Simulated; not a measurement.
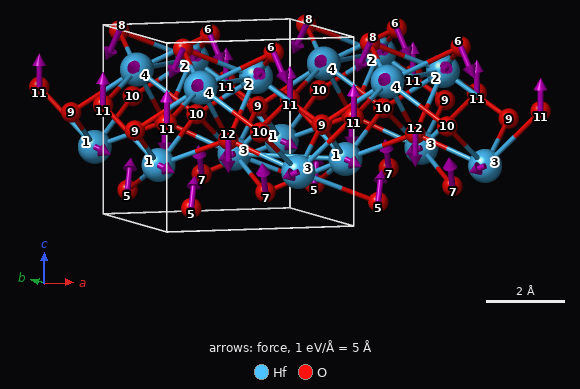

Starting geometry of a crystal of HfO2 (set up in P2_12_12) with the computed forces as purple arrows. Style: ball-and-stick. Shown: the cell of the calculation, repeated 2 × 2 × 1 with one cell outlined, from a free direction.

The run lets cell and atoms move.

Method: Kohn-Sham DFT of a periodic cell, PBE, built-in PAW.

Input file:
```yaml
crystal:
  lattice:
    - [5.0803194, 0.0, 0.0]
    - [0.0, 5.16486745, 0.0]
    - [0.0, 0.0, 4.89088365]
  atoms:
    - { symbol: Hf, position: [0.22259082, 0.78179958, 0.27206794] }
    - { symbol: Hf, position: [0.72259082, 0.71820042, 0.72793206] }
    - { symbol: Hf, position: [0.77740918, 0.21820042, 0.27206794] }
    - { symbol: Hf, position: [0.27740918, 0.28179958, 0.72793206] }
    - { symbol: O, position: [0.18681532, 0.16364878, 0.10453462] }
    - { symbol: O, position: [0.68681532, 0.33635122, 0.89546538] }
    - { symbol: O, position: [0.81318468, 0.83635122, 0.10453462] }
    - { symbol: O, position: [0.31318468, 0.66364878, 0.89546538] }
    - { symbol: O, position: [0.0, 0.5, 0.48905445] }
    - { symbol: O, position: [0.5, 0.0, 0.51094555] }
    - { symbol: O, position: [0.0, 0.0, 0.57562499] }
    - { symbol: O, position: [0.5, 0.5, 0.42437501] }
hamiltonian:
  xc: pbe
  pseudopotentials: { kind: paw }
kpoints:
  mp_grid: { grid: [5, 5, 6] }
scf:
  occupations: { method: fermi_dirac, width: 0.05 }
output:
  forces: true
  stress: true
  eigenvalues: true
relax:
  f_tol: 0.01
  max_steps: 40
  cell: { stress_tol: 0.05 }
```

Run as
```bash
dft run input.yaml --threads 4 --pin off --max-ram 11264MiB --backend cpu --events-out ev --progress --plain --runs-dir out
```

**What follows when this structure is relaxed?**

It isn't relaxed: the largest force vector, on O atoms, is 0.18 eV/Å. The final displacements have little in common with the starting forces (cosine between the two patterns −0.14). The largest moves relative to the cell, 0.14 Å, are those of O5, O6, O7 and O8. O7 goes roughly along [−3 2 −1]. By element the largest moves are O 0.14 Å, Hf 0.04 Å. The drawn cell changes as follows: a 5.080 → 5.096 Å (+0.3 %), b 5.165 → 5.274 Å (+2.1 %), c 4.891 → 4.978 Å (+1.8 %); the volume changes by +4.3 %. Some distances before and after: Hf1–O7 2.253 → 2.423 Å, Hf1–Hf3 3.193 → 3.286 Å, Hf1–Hf4 3.423 → 3.485 Å, Hf1–O10 2.150 → 2.195 Å. Among the angles between lasting bonds that change: Hf1–O7–Hf2 120.7° → 114.4°, Hf2–O7–Hf3 128.0° → 133.6°, Hf2–O9–Hf4 114.2° → 109.3°. The space group stays P2_12_12 (No. 18). After 13 accepted moves (19 points after the start) the energy has fallen by 0.152 eV per cell of the calculation. The largest force component goes from 0.17 to 0.0022 eV/Å. The pressure goes from 9.95 to 0.01 GPa. The line search rejected the trial steps at points 6, 9, 11, 13 of the run, counted from 0. At 2 points the geometry stayed and the basis and grid were re-selected for the new cell (energy shift of 33.0 meV per cell of the calculation at most each time).

Timing: the PBE cell relaxation behind this (12 atoms in its input) took 10 min on 4 threads of Intel Xeon at 2.5 GHz (Skylake/Cascade Lake), with a peak memory of 0.8 GiB. The host was shared with other jobs. The program was a development build.
